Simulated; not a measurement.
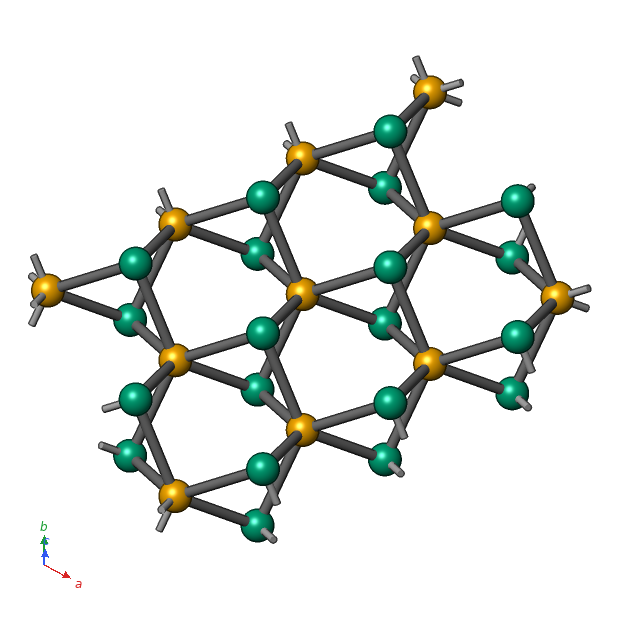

A cut-out of a periodic net derived from a crystal structure. Nodes are coloured by topological kind. One layer is drawn. Short stubs are edges that leave the cut-out.

> Classify the net: periodicity, connectivity, name.

A binodal (3,6)-connected, two-periodic (layers) net. It is the net of the trigonal-prismatic layers of 2H-MoS2.

> Give point symbol and coordination sequence of each kind of node.

3-connected node: 4^3, sequence 3, 13, 9, 24; 6-connected node: 4^3.6^12, sequence 6, 6, 18, 12.

Origin of the net. The compound is MoS2, taken as the geometry relaxed with DFT PBE+D3(BJ), scalar-relativistic, plane waves, PAW. Bonds are taken as Mo–S below 2.7 Å. Atoms with one bond or none are removed and atoms with two bonds are replaced by edges, until no such atom is left. S is a 3-connected node; Mo is a 6-connected node, in the ratio 2:1.

Cost: a run of the PBE+D3(BJ) cell relaxation behind this (12 atoms in its input) took 8.2 min (wall time) on 2 threads of Intel Xeon Platinum 8488C (Sapphire Rapids), with a peak memory of 0.8 GiB. The host was shared, so the time is rough. The program was a development build.
